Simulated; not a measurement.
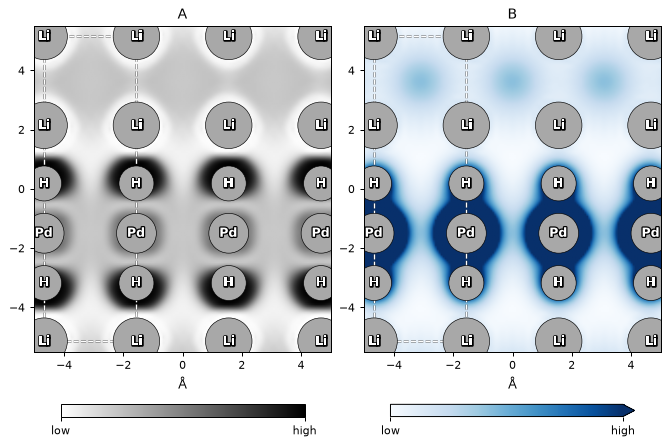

Li₂H₂Pd: 2 fields on the (100) plane of the conventional cell, with unlabelled colour scales. Grey discs cover the atomic cores.

Space group I4/mmm; a cell that goes back to a database of computed crystals (as listed there, or changed since), not necessarily the ambient phase; started from the database_139 prototype, which need not be the ambient phase.

These are results of DFT PBE, scalar-relativistic, plane waves, PAW, not measurements.

```
CELL_PARAMETERS angstrom
3.11730 0.00000 0.00000
0.00000 3.11730 0.00000
0.00000 0.00000 10.29143
ATOMIC_POSITIONS crystal
Li 0.50000 0.50000 0.14585
Li 0.00000 0.00000 0.64585
Li 0.00000 0.00000 0.35415
Li 0.50000 0.50000 0.85415
H 0.50000 0.50000 0.33660
H 0.00000 0.00000 0.83660
H 0.00000 0.00000 0.16340
H 0.50000 0.50000 0.66340
Pd 0.00000 0.00000 0.00000
Pd 0.50000 0.50000 0.50000
```

**Which field does each panel show? The fields are: electron localisation function and valence pseudo-density.**

Panel A: electron localisation function. Panel B: valence pseudo-density. From the grid: Pd–H (1.68 Å): the density is about 1.5 e/Å³ at the midpoint; the ELF climbs to about 0.95 towards the hydrogen. Li–H (1.96 Å): the density is about 0.11 e/Å³ at the midpoint; the ELF climbs to about 1 towards the hydrogen.

The PBE cell relaxation behind this (5 atoms in its input) took 2.1 min of wall time on one thread of Arm Neoverse V1, with a peak memory of 0.63 GiB. Launch command: `dft run input.yaml --threads 1 --pin off --max-ram 2560MiB --backend cpu --events-out ev --progress --plain --runs-dir out`. The host was shared, so the time is rough. The program was a development build.
